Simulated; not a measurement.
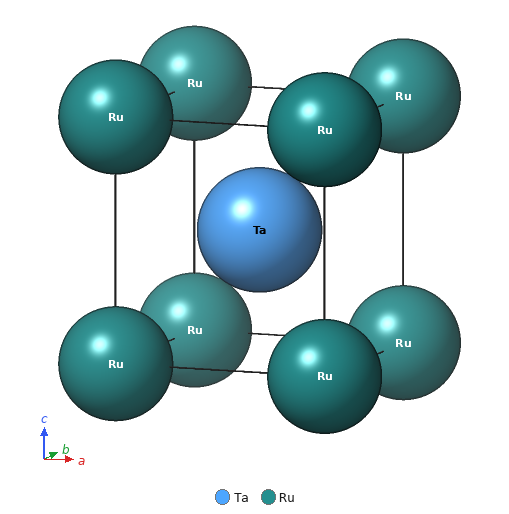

An orthographic spheres-only view of the structure, slightly off an axis. The conventional unit cell is drawn as a box.

TaRu, space group P4/mmm (No. 123), a = 3.056 Å, b = 3.056 Å, c = 3.423 Å, α = 90.00°, β = 90.00°, γ = 90.00°. Source of the structure: a structure as deposited in the Crystallography Open Database. Earlier steps of the study may have refined or changed the cell and positions. The program was used for an electronic-structure calculation on it.

This one geometry was computed with an electronic-structure code (DFT, plane waves, PAW) at four levels of theory: PBE with spin-orbit coupling, r2SCAN, PBEsol and PBE.

> Which level gives the highest pressure at this volume, and what does that say about its equilibrium volume?

Highest: PBE with spin-orbit coupling (-0.1 GPa) and PBE (0.0 GPa), which points to the largest equilibrium volume. Lowest, with the smallest volume: PBEsol (-8.2 GPa). Levels within 0.5 GPa of each other can't be told apart.

> How does the band gap change with the level of theory?

All levels give a metal.

> Collect the results in a table.

| level | cutoff (eV) | k-mesh of the run's cell | gap (eV) | pressure (GPa) |
| --- | --- | --- | --- | --- |
| PBE with spin-orbit coupling | 420 | 14×14×12 | metal | -0.1 |
| r2SCAN | 500 | 14×14×12 | metal | -4.4 |
| PBEsol | 420 | 14×14×12 | metal | -8.2 |
| PBE | 420 | 14×14×12 | metal | 0.0 |

Gaps are taken on the k-mesh, the band path or extra points of each run.

Wall-clock times with 2 atoms in the input: PBEsol single point, 33 s; PBE single point, 47 s; r2SCAN single point, 53 s; PBE single point with spin-orbit coupling, 63 s. They ran on one thread of Arm Neoverse V1 (where recorded). This isn't a like-for-like benchmark. Some hosts were shared, and the program was a development build.
